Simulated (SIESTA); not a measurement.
# Gd: 7 runs along one coordinate

System: Gd (1 atom in the cell).
Method: Kohn-Sham DFT of a periodic cell, PBE, PseudoDojo 3+ lanthanides (4f in the core), converted to PSML, spin-polarised (SIESTA 5.4.2).

The 7 runs differ only in the geometry, by an even scaling of the cell at fixed fractional positions. The structure derives from a Materials Project entry.

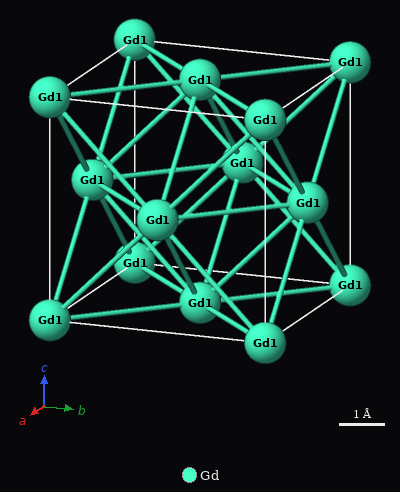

Figure 1. The structure of run 4 (ball-and-stick view of the cell 4 times as large as that of the calculation, set on its symmetry axes, seen slightly off an axis; atoms are numbered from 1 in the order of the input).

## Input of run 4
```
SystemName                      Gd
SystemLabel                     Gd
NumberOfSpecies                 1
NumberOfAtoms                   1
%block ChemicalSpeciesLabel
  1  64 Gd
%endblock ChemicalSpeciesLabel

LatticeConstant                 1.0 Ang
%block LatticeVectors
     0.0000000000     2.5858190855     2.5858190855
     2.5858190855     0.0000000000     2.5858190855
     2.5858190855     2.5858190855     0.0000000000
%endblock LatticeVectors
AtomicCoordinatesFormat         Ang
%block AtomicCoordinatesAndAtomicSpecies
     0.0000000000     0.0000000000     0.0000000000  1
%endblock AtomicCoordinatesAndAtomicSpecies

%block kgrid.MonkhorstPack
    9   0   0  0.0
    0   9   0  0.0
    0   0   9  0.0
%endblock kgrid.MonkhorstPack
XC.Functional                   GGA
XC.Authors                      PBE
PAO.BasisSize                   DZP
PAO.EnergyShift                 0.002 Ry
Mesh.Cutoff                     800 Ry
Spin                            polarized
%block DM.InitSpin
    1   7.000
%endblock DM.InitSpin
OccupationFunction              FD
ElectronicTemperature           0.05 eV
MaxSCFIterations                200
SCF.MustConverge                false
SCF.Mixer.Method                Pulay
SCF.Mixer.Weight                0.1
SCF.Mixer.History               10
SCF.DM.Tolerance                5.0e-05
SCF.H.Tolerance                 1.0e-03 eV
WriteForces                     true
Charge.Mulliken                 end
Charge.Hirshfeld                end
Charge.Voronoi                  end
SaveRho                         true
SaveElectrostaticPotential      true
%block SyntheticAtoms
  1
  6 6 5 5
  2.0 0.0 1.0 0.0
%endblock SyntheticAtoms
%block PAO.Basis
  Gd 5
  n=5 0 1
    3.820
  n=6 0 2
    9.500 0.000
  n=5 1 1
    4.584
  n=6 1 1
    9.500
  n=5 2 2
    8.968 0.000
%endblock PAO.Basis
```

Command:
```bash
siesta < Gd.fdf > Gd.out 2>&1
```

Lattice vectors (Å) and fractional positions of run 4:
```
   0.000000    2.585819    2.585819
   2.585819    0.000000    2.585819
   2.585819    2.585819    0.000000
Gd  0.000000  0.000000  0.000000
```

Run 2 has the same physical settings and fractional positions; its lattice vectors (Å) are:
```
   0.000000    2.550871    2.550871
   2.550871    0.000000    2.550871
   2.550871    2.550871    0.000000
```

## Results, with one run withheld

```csv
run,volume per atom (Å³),"free energy per atom, from the lowest run given (meV)",pressure (GPa)
1,32.505,0.00,0.35
2,33.197,?,?
3,33.888,5.00,−1.45
4,34.580,12.95,−2.22
5,35.272,24.20,−2.98
6,35.963,38.58,−3.64
7,36.655,55.58,−4.23
```

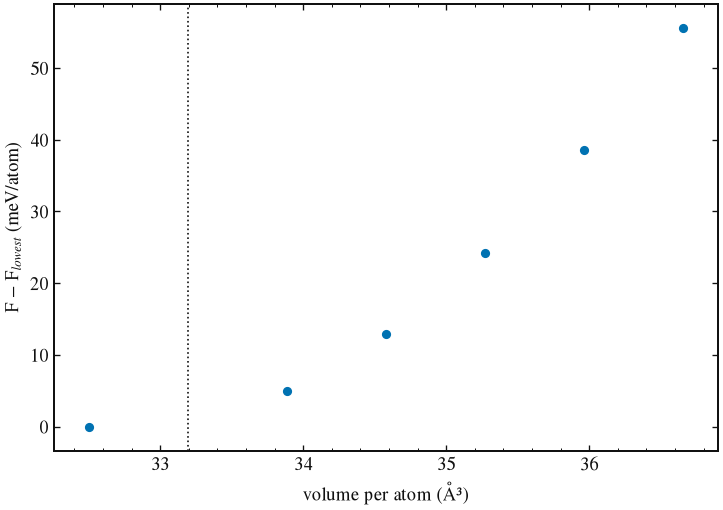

Figure 2. Free energy per atom of the runs given; the dotted line marks run 2.

What should run 2 give?

A cubic polynomial in V^(−2/3) (the Birch–Murnaghan form), fitted to the 6 runs given, misses them by at most 0.06 meV per atom. With x = V^(−2/3) − 0.09388 Å⁻², it reads F = 15.668 − 8465.8 x + 1.1474e+06 x² − 6.0249e+06 x³ (meV per atom). At run 2 it gives 0.56 meV per atom, and the run itself gives 0.53. The slope of the fit gives a pressure −dF/dV of −0.59 GPa there, and the run prints −0.58 GPa. The fit has its minimum at 32.755 Å³ per atom, where V d²F/dV² gives 44.8 GPa: the bulk modulus at this level, since symmetry fixes the shape and the positions.

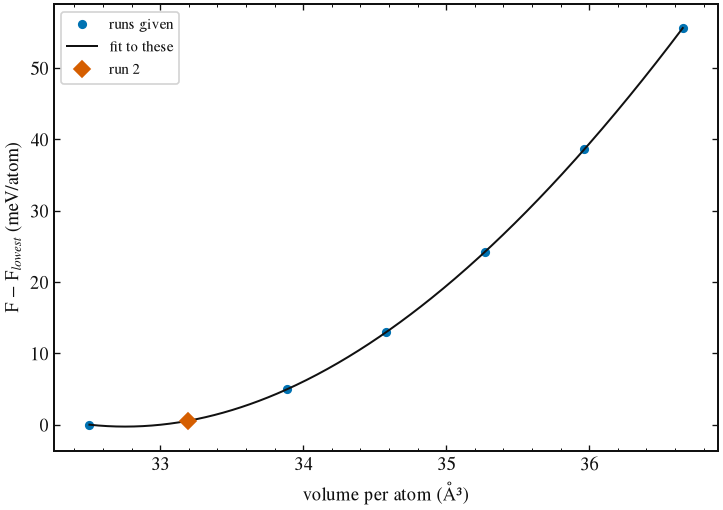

Figure 3. The fit and the withheld run.

## Some lines of the output (run 2)
```
[...]
outcell: Cell volume (Ang**3)        :     33.1968
stepf: Fermi-Dirac step function
siesta: Etot    =     -1131.753620
siesta: FreeEng =     -1131.764707
        iscf     Eharris(eV)        E_KS(eV)     FreeEng(eV)     dDmax    Ef(eV) dHmax(eV)
siesta: E_KS(eV) =            -1131.8358
siesta: E_KS - E_eggbox =     -1131.8358
siesta: Etot    =     -1131.835790
siesta: FreeEng =     -1131.849666
siesta:         Fermi =      -4.776900
siesta: Cell volume =         33.196755 Ang**3
    Orbital volume contribution        =           2.386586 eV
```

Notes: Points of doubt noted for this run: mulliken charges of long orbitals; trivalent lanthanide file without f moment. With a small basis of atomic orbitals these values can differ much from converged plane-wave results.

Timing: 7 timed runs behind this (PBE single point) needed 83 s to 1.7 min of wall time each (median 1.7 min), on one thread of Arm Neoverse V2. The hosts were shared with other jobs, which can slow a run.
